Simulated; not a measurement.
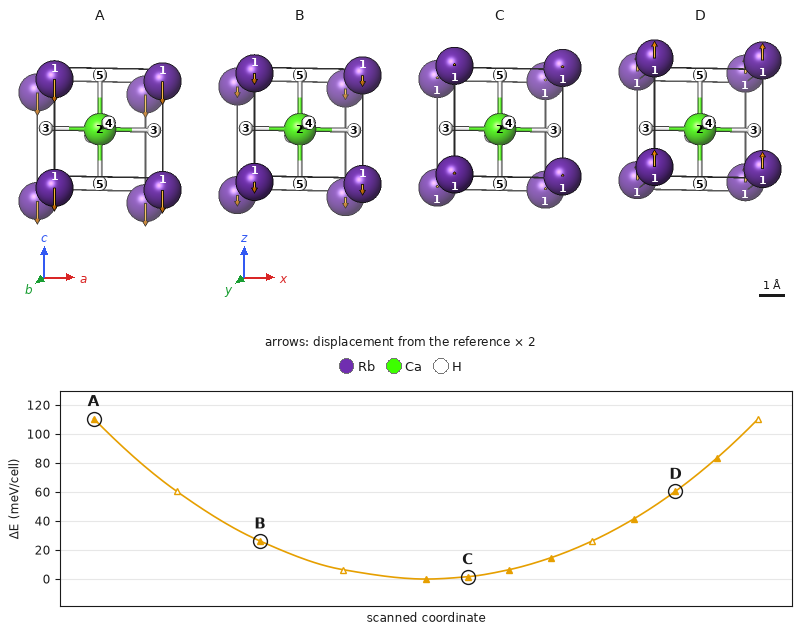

A scan of a crystal of RbCaH3 (Pm-3m) along one coordinate. Hollow markers are points alike by symmetry, not computed again. A ball-and-stick model of the cell of the calculation, seen along the b axis, with a slight tilt. Orange arrows: displacements from the reference.

Method: DFT LDA, scalar-relativistic, plane waves, PAW. Set-up: plane-wave cutoff 420 eV; k-point mesh 6 × 6 × 6; occupations gaussian; smearing width 0.05 eV; no spin polarisation. Energies (free energies at the smearing named) are counted from the cell as listed in its source, which wasn't relaxed.

What is being scanned?

Answer. The whole Rb sublattice is shifted rigidly, along Cartesian [0 0 1], all else fixed. In the frames the displacement is −0.50 Å (A), −0.25 Å (B), 0.0625 Å (C), 0.375 Å (D). The lowest computed point lies at the displacement 0.00 Å (0.0 meV/cell). At the ends of the scan the energy is 110.7 meV/cell (−0.50 Å) and 110.7 meV/cell (0.50 Å). A fit over the points gives a curvature at zero of about 0.83 eV/Å² per cell. The well is symmetric. The distortion takes the space group from Pm-3m to P4mm.

Run times: 9 of the runs behind this (LDA single point; inputs of 5 atoms) took 2.8 to 5.2 s of wall time each (median 5.1 s), on one thread of Arm Neoverse N1 (where recorded). Some hosts were shared with other jobs. The program was a development build.
